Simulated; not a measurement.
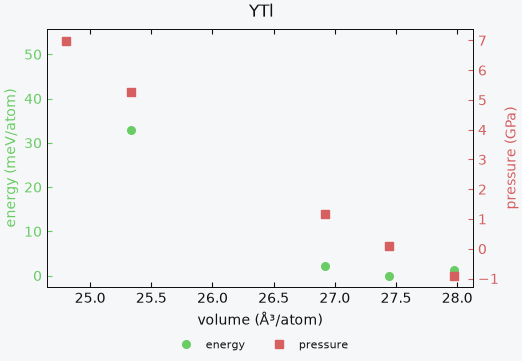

The plot gives the computed energy and pressure against volume for YTl, space group Pm-3m (No. 221).

Structure:
```cif
data_structure
_symmetry_space_group_name_H-M 'P 1'
_symmetry_Int_Tables_number 1
_cell_length_a 3.7510
_cell_length_b 3.7510
_cell_length_c 3.7510
_cell_angle_alpha 90.000
_cell_angle_beta 90.000
_cell_angle_gamma 90.000
_cell_volume 52.78
loop_
_atom_site_label
_atom_site_type_symbol
_atom_site_fract_x
_atom_site_fract_y
_atom_site_fract_z
_atom_site_occupancy
Tl1 Tl 0.00000 0.00000 0.00000 1
Y1 Y 0.50000 0.50000 0.50000 1
```

Method: plane-wave DFT, no spin polarisation; energies at scaled volumes of the given cell, shape and fractions fixed, counted from the fit's minimum, third-order Birch-Murnaghan fit. Level: PBE.

```csv
setting,value
k mesh,7×7×7
occupations,Fermi–Dirac
smearing width,0.05 eV
potentials,built-in PAW
wave cutoff,420 eV
density cutoff,1680 eV
```

The points at volume 25.86 Å³/atom and 26.39 Å³/atom are left out of the plot. What values does the calculation give there?

| volume (Å³/atom) | energy (meV/atom) | pressure (GPa) |
| --- | --- | --- |
| 25.86 | 18.06 | 3.76 |
| 26.39 | 7.95 | 2.40 |

Note: spin-orbit coupling left out, heavy elements.

The PBE equation of state behind this (2 atoms in its input) took 4.1 s on 2 threads of Arm Neoverse V2. The host was shared, and the program was a development build.
